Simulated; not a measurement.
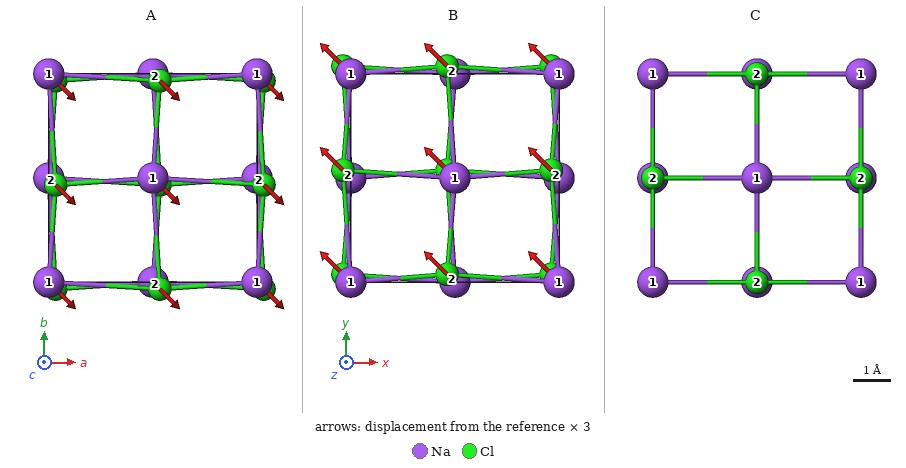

A scan of a crystal of NaCl (Fm-3m): the whole Cl sublattice is shifted rigidly, along Cartesian [1 -1 0], all else fixed. Style: ball-and-stick. Shown: the conventional cell (4 times the calculation's cell), along the c axis. Red arrows: displacements from the reference. Lengths and directions refer to the drawn axes.

Method: DFT PBE, scalar-relativistic, plane waves, PAW. (plane-wave cutoff 420 eV; k-point mesh 8 × 8 × 8; occupations gaussian; smearing width 0.05 eV; no spin polarisation). Energies (free energies at the smearing named) are counted from the cell as listed in its source, which wasn't relaxed.

Rank the frames from lowest to highest energy.

Lowest first: C (the displacement 0.00 Å, 0.0 meV/cell), A (the displacement 0.2625 Å, 45.9 meV/cell), B (the displacement −0.30 Å, 60.6 meV/cell). Over the whole scan: of the computed points the lowest is at the displacement 0.00 Å, 0.0 meV/cell. The end points stand at 60.6 meV/cell (−0.30 Å) and 60.6 meV/cell (0.30 Å). A fit over the points gives a curvature at zero of about 1.3 eV/Å² per cell. The well is symmetric. At the highest point the shortest interatomic distance is 2.63 Å, against 2.83 Å in the reference. The distortion takes the space group from Fm-3m to Imm2.

Run times: 9 of the runs behind this (PBE single point; inputs of 2 atoms) took 1.4 to 5.4 s of wall time each (median 3.8 s), on one thread of Arm Neoverse V1 or Arm Neoverse V2. Launch command: `dft run input.yaml --threads 1 --pin off --max-ram 2560MiB --backend cpu --events-out ev --progress --plain --runs-dir out`. The hosts were shared, so the times are rough. The program was a development build.
